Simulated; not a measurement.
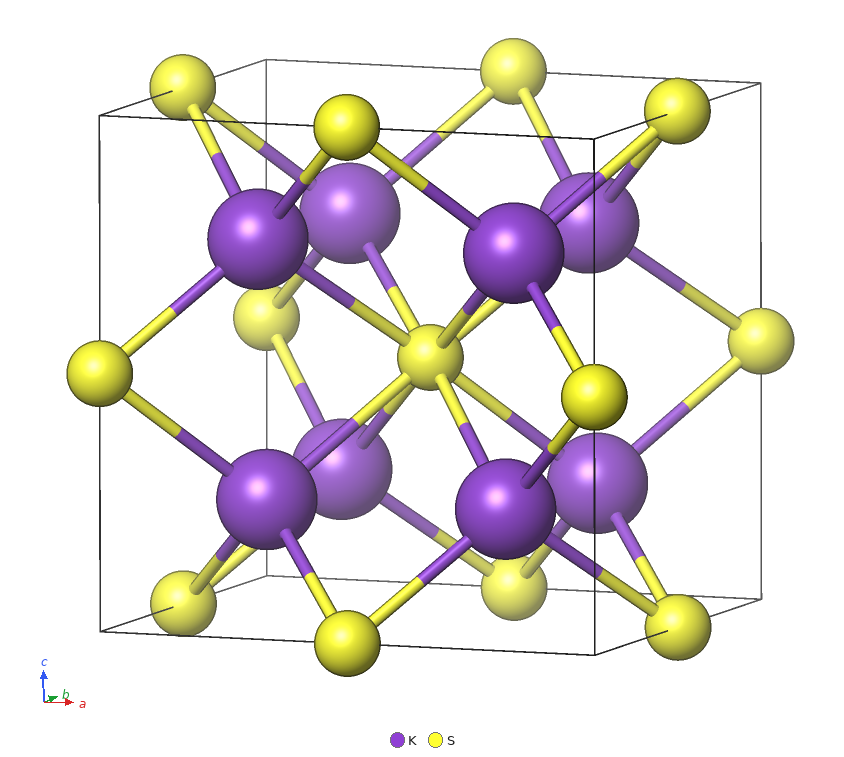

Ball-and-stick drawing of the structure, looking slightly off an axis. The box is the drawn cell (a repeat of the simulation cell); atoms on or close to its faces, edges and corners are drawn wherever they repeat.

Edges and angles: a = 7.68 Å, b = 7.68 Å, c = 7.66 Å, α = 90.25°, β = 90.55°, γ = 89.66°.

Bond cut-offs: K–S up to 3.98 Å (cut-off distances).

Q: Work out the formula from the picture.

A: K2S. The cell holds 8 K, 4 S, counting shared atoms by their share.

Q: What is K bonded to?

A: Four S in a distorted tetrahedral arrangement at about 3.2 to 3.5 Å.

Q: Describe the coordination of S.

A: Eight K in a distorted cubic arrangement at about 3.2 to 3.5 Å.

Q: In how many dimensions do the bonds extend?

A: The bonds build a three-dimensional framework.

Q: What is the undistorted parent?

A: It is a distorted form of a face-centred cubic structure, space group Fm-3m (No. 225) within 0.45 Å: antifluorite.

The cell started as a structure as deposited in the Crystallography Open Database. The cell was then strained or its atoms displaced on purpose. An electronic-structure calculation with the program was run on it.

Run time: the PBE single point behind this (3 atoms in its input) took 54 s (wall time) on one thread (processor not recorded). The command was `dft run input.yaml --threads 1 --pin off --max-ram 1331MiB --backend cpu --events-out ev --progress --plain --runs-dir out`. The program was a development build.
